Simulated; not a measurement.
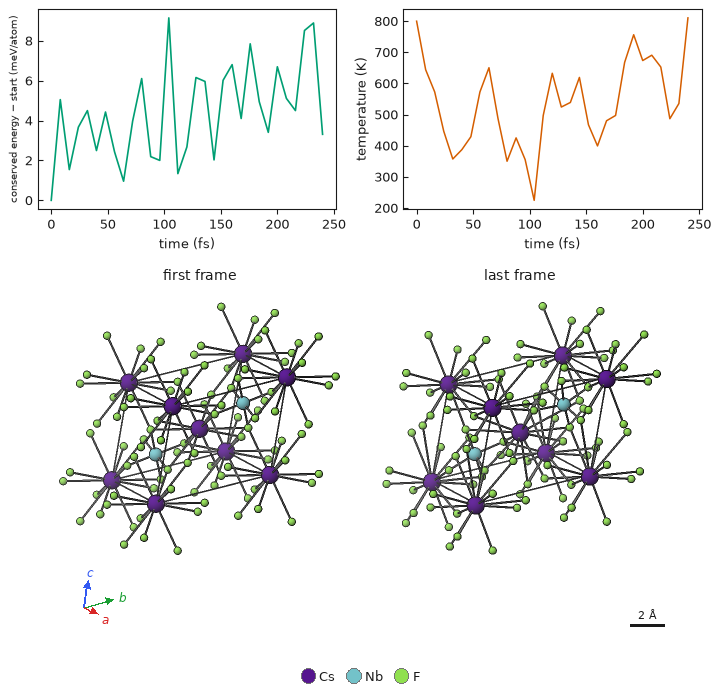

First-principles dynamics of a 16-atom cell of CsNbF₆ (set up in R-3), 240 fs long. The picture is a ball-and-stick view of the simulation cell, seen slightly off an axis. Bonds to atoms that aren't drawn are left out.

Computed with DFT PBE, scalar-relativistic, plane waves, PAW. Run with plane-wave cutoff 420 eV; k-point mesh 2 × 2 × 2; Fermi-Dirac smearing 0.0689 eV; volume 1.02 times that of the reference cell; Nosé-Hoover thermostat (NVT); set temperature 800 K; time step 8 fs.

How well is the energy conserved, and can the run be trusted?

The conserved quantity moves between 0 and 9.1 meV per atom from its start, in jumps that begin near 0 fs. That is too much for reliable dynamics. The time step of 8 fs is long for the fastest vibrations here (lightest element fluorine). Over the second half the temperature averages 590 K (spread ±111 K). The potential energy in the second half lies on average 76.2 meV per atom above the first frame. The mean pressure there is 1.5 GPa.

Cost: the PBE dynamics run behind this (16 atoms in its input) took 1.8 min of wall time on 4 threads (processor not recorded). Launch command: `dft run input.yaml --threads 4 --pin off --max-ram 5120MiB --backend cpu --events-out ev --progress --plain --runs-dir out`. The program was a development build.
